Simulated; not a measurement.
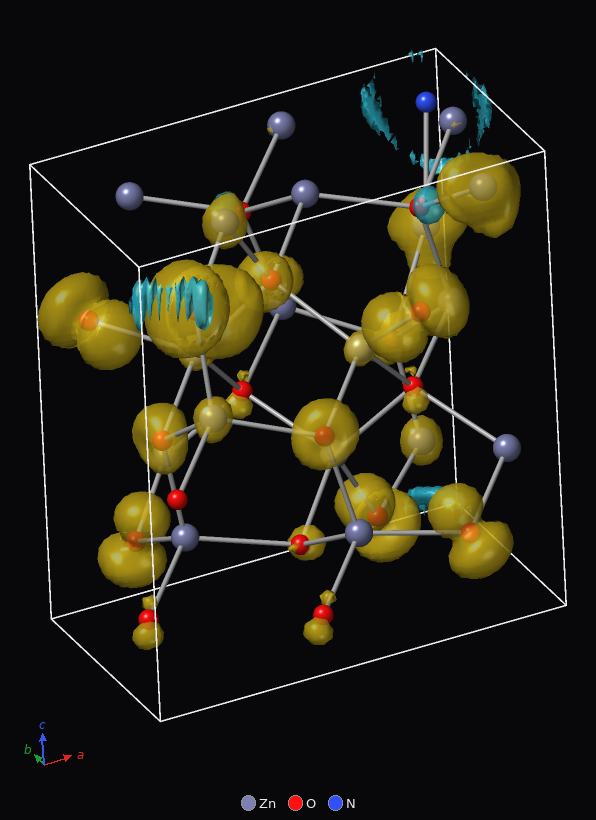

Figure. Zn₁₈NO₁₈ (cell charge −2, with a compensating background) (cell with a defect). Isosurfaces of the magnetisation density (up minus down) at +0.004 (yellow) and −0.004 e/Å³ (cyan), seen slightly off an axis. Sticks mark near contacts.

Spin-polarised.

The calculation used DFT PBE, scalar-relativistic, plane waves, PAW.

The density is the valence pseudo-density of a PAW calculation; it isn't the true density close to the nuclei.

```
Zn O N
1.0
    -4.91909   -2.84004   -5.29323
     0.00000    5.68007   -5.29323
     4.91909   -2.84004   -5.29323
Zn O N
18 18 1
Direct
  0.28220 0.94999 0.29545
  0.28918 0.29257 0.95824
  0.94279 0.94635 0.63840
  0.28251 0.60511 0.60336
  0.94659 0.28567 0.29546
  0.60003 0.93681 0.94721
  0.93349 0.60369 0.94727
  0.60170 0.28580 0.60333
  0.60889 0.61215 0.29604
  0.56237 0.22824 0.21968
  0.55428 0.55777 0.89379
  0.21970 0.22312 0.56046
  0.57350 0.90618 0.56353
  0.22481 0.56585 0.21975
  0.90145 0.21871 0.89684
  0.21495 0.90480 0.89684
  0.90283 0.57699 0.56356
  0.89490 0.89851 0.18573
  0.16937 0.82287 0.16702
  0.17817 0.18164 0.81896
  0.81692 0.82033 0.44716
  0.15722 0.47594 0.47072
  0.81944 0.17296 0.16702
  0.46033 0.80998 0.82120
  0.80661 0.46409 0.82122
  0.47245 0.16064 0.47065
  0.48474 0.48819 0.15480
  0.43344 0.09719 0.10171
  0.43178 0.43509 0.76250
  0.09088 0.09432 0.44374
  0.43203 0.76722 0.44369
  0.09381 0.43691 0.10175
  0.69275 0.05159 0.71261
  0.04842 0.69638 0.71268
  0.76387 0.43539 0.44380
  0.74126 0.74483 0.09324
  0.96239 0.96608 0.89891
```

> Which atoms carry the moments, and with what signs?

The spin density sits on N: +0.5 μB in one cell of 37 atoms, with smaller moments on other sites: O (up to +0.12 μB): with much of the spin spread outside that site. The cell of the calculation (37 atoms) carries 1.0 μB of net spin moment.

The PBE relaxation behind this (37 atoms in its input) took 10 min (wall time) on 4 threads of Arm Neoverse V1, with a peak memory of 2.2 GiB. Launch command: `dft run input.yaml --threads 4 --pin off --max-ram 10240MiB --backend cpu --events-out ev --progress --plain --runs-dir out`. The host was shared, and the program was a development build.
